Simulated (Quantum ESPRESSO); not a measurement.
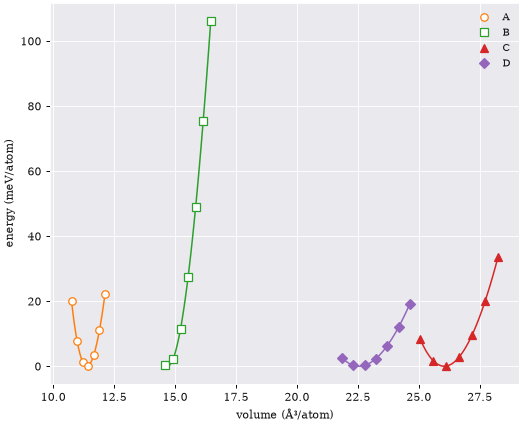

The picture above shows the energy against volume, with one curve for each element, for Cu, Mg, Pd and Sb (all in space group P6_3/mmc (No. 194)). The labels are replaced by letters.

How it was computed, with Quantum ESPRESSO 7.5: plane-wave DFT, no spin polarisation; energies at scaled volumes of the given cell, shape and fractions fixed, counted from the fit's minimum, third-order Birch-Murnaghan fit. Level: PBEsol.

- occupations: Fermi–Dirac
- smearing width: 0.05 eV
- potentials: GBRV 1.5 PBEsol

**Which letter stands for which compound?**

A: Cu; B: Pd; C: Sb; D: Mg.

Note: the atomic fractions, and in a volume scan the shape, are frozen while scaling, which makes layered, chain and framework solids too stiff.

Cost: 4 timed runs behind this (PBEsol equation of state; inputs of 2 atoms) took 69 s to 3.7 min of wall time each, on 2 MPI ranks of Arm Neoverse V1 or Arm Neoverse V2. The hosts were shared, so the times are rough.
